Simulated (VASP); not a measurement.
Consider this structure.

```xyz
8
Lattice="5.9055 0.0000 0.0000 0.0000 5.9055 0.0000 0.0000 0.0000 5.9055" Properties=species:S:1:pos:R:3 pbc="T T T"
Ca    0.0000    0.0000    0.0000
S     2.9527    0.0000    0.0000
Ca    0.0000    2.9527    2.9527
S     2.9527    2.9527    2.9527
Ca    2.9527    0.0000    2.9527
S     0.0000    0.0000    2.9527
Ca    2.9527    2.9527    0.0000
S     0.0000    2.9527    0.0000
```

**Say what kind of structure these coordinates give.**

It has the composition CaS. The lattice is face-centred cubic and the space group Fm-3m (No. 225). Among the common structure types it is rock salt (NaCl type). Counting shared atoms by their share gives 4 Ca, 4 S, or 8 atoms. Ca is coordinated by six S in an octahedral arrangement at 2.95 Å. Each S has six Ca in an octahedral arrangement at 2.95 Å. The bonds build a three-dimensional framework.

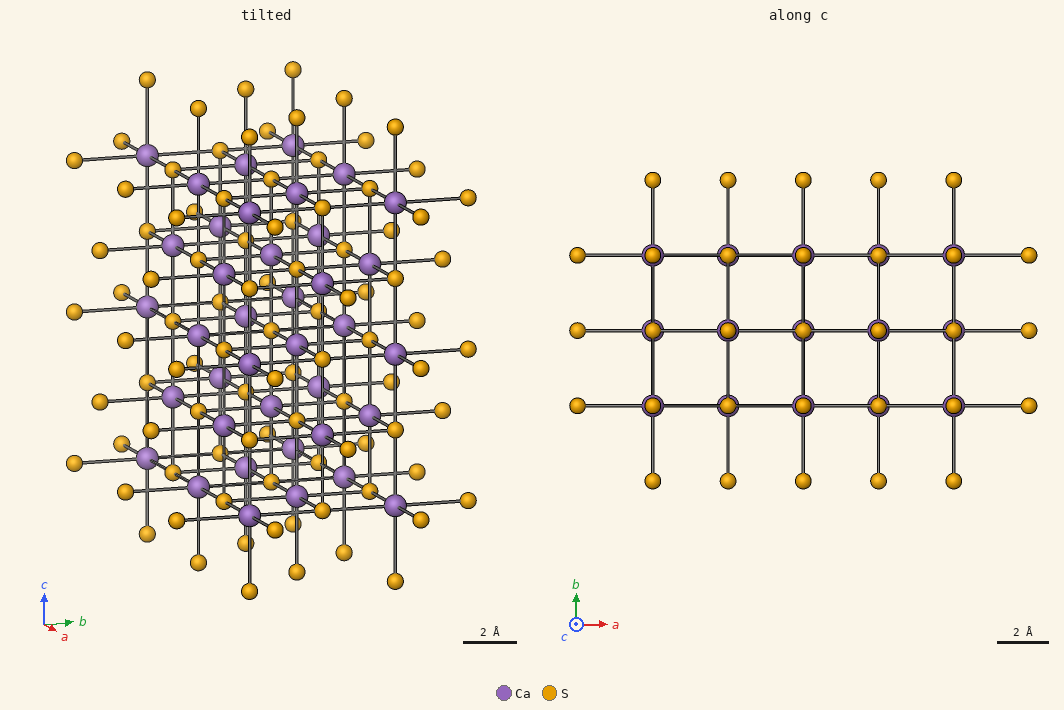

Figure: ball-and-stick view slightly off an axis and along the c axis. Shown are 2×1×2 repeats of the conventional unit cell, one of them outlined in solid lines. Some atoms of the next cells are drawn as well. Colours: calcium purple, sulfur orange.

It derives from a structure as deposited in the Crystallography Open Database. The cell was then strained or its atoms displaced on purpose. A calculation with VASP used it as input.

At this level of theory the cell isn't at rest (stretched, at -5 GPa), so its distances can differ from those at equilibrium, the more so the softer the solid.

Timing: the PBE single point behind this (2 atoms in its input) took 31 s of wall time on one MPI rank of Intel Xeon Platinum 8488C. The command was `mpirun -np 1 vasp_std`. The host was shared, so the time is rough.
